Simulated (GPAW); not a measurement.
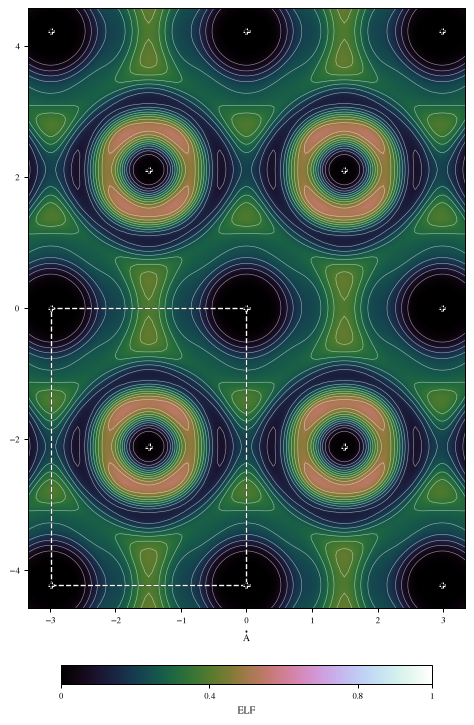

The ELF on a plane through atoms (crosses mark nuclei in the plane).

Theory: GPAW, Kohn-Sham DFT of a periodic cell, PBE, GPAW PAW data sets (gpaw-data 1.2.1).

Candidates:
A. TaN, a = 5.20 Å, b = 5.20 Å, c = 2.91 Å, α = 90.00°, β = 90.00°, γ = 120.00°. Space group P-62m; computed pressure about 3 GPa in this cell.
B. Al, a = 2.82 Å, b = 2.84 Å, c = 2.86 Å, α = 92.09°, β = 117.45°, γ = 119.73°. Space group P-1.
C. TiNi, a = 2.99 Å, b = 2.99 Å, c = 2.99 Å, α = 90.00°, β = 90.00°, γ = 90.00°. Space group Pm-3m; a cell that goes back to a database of computed crystals (as listed there, or changed since), not necessarily the ambient phase; computed pressure about 4 GPa in this cell; spin-polarised.

**Which candidate gave the map?**

Candidate C: TiNi on the (110) plane of the conventional cell, which holds Ni and Ti. Ti–Ni (2.59 Å): the ELF is about 0.25 at the midpoint: no localised pair shows between them.

Cost: 3 timed runs behind this took 42 to 64 s of wall time each, on one thread of Arm Neoverse V1 or Arm Neoverse V2. The hosts were shared with other jobs.
